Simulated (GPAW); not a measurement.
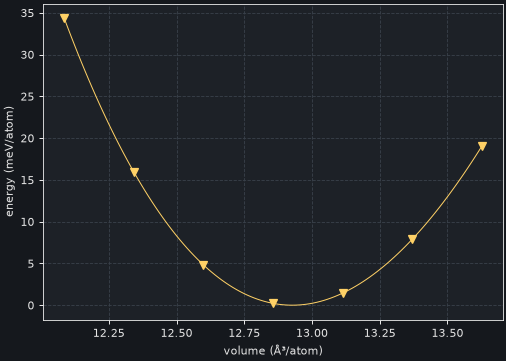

The plot gives the computed energy against volume for BaTiO₃, space group P4mm (No. 99).

Structure:
```yaml
crystal:
  lattice:
    - [3.99980, 0.00000, 0.00000]
    - [0.00000, 3.99980, 0.00000]
    - [0.00000, 0.00000, 4.01800]
  atoms:
    - { symbol: Ba, position: [0.00000, 0.00000, 0.00000] }
    - { symbol: Ti, position: [0.50000, 0.50000, 0.49000] }
    - { symbol: O, position: [0.00000, 0.50000, 0.51700] }
    - { symbol: O, position: [0.50000, 0.00000, 0.51700] }
    - { symbol: O, position: [0.50000, 0.50000, 0.01900] }
```

Calculation (GPAW 26.7.0): PAW DFT in plane waves, on a grid or in atomic orbitals, no spin polarisation; energies at scaled volumes of the given cell, shape and fractions fixed, counted from the fit's minimum, third-order Birch-Murnaghan fit. Level: r2SCAN.

```tsv
setting	value
k mesh	5×5×5
occupations	Fermi–Dirac
smearing width	0.05 eV
potentials	GPAW PAW data sets (gpaw data 1.2.1)
wave cutoff	800 eV
program settings	basis pw
```

From this curve and the settings, what does the calculation give for the pressure at the same points?

The pressure falls from 13.66 GPa at volume 12.08 Å³/atom to −8.55 GPa at 13.63 Å³/atom, and changes sign near 12.91 Å³/atom.

```
volume (Å³/atom)  pressure (GPa)
           12.08           13.66
           12.34            8.88
           12.60            4.59
           12.86            0.75
           13.11           -2.70
           13.37           -5.79
           13.63           -8.55
```

Caveats: the atomic fractions, and in a volume scan the shape, are frozen while scaling, which makes layered, chain and framework solids too stiff.

Time and hardware: the r2SCAN equation of state behind this (5 atoms in its input) needed 2.5 min (wall time) on 4 MPI ranks of Intel Xeon 6975P-C (Granite Rapids). The host was shared, so the time is rough.
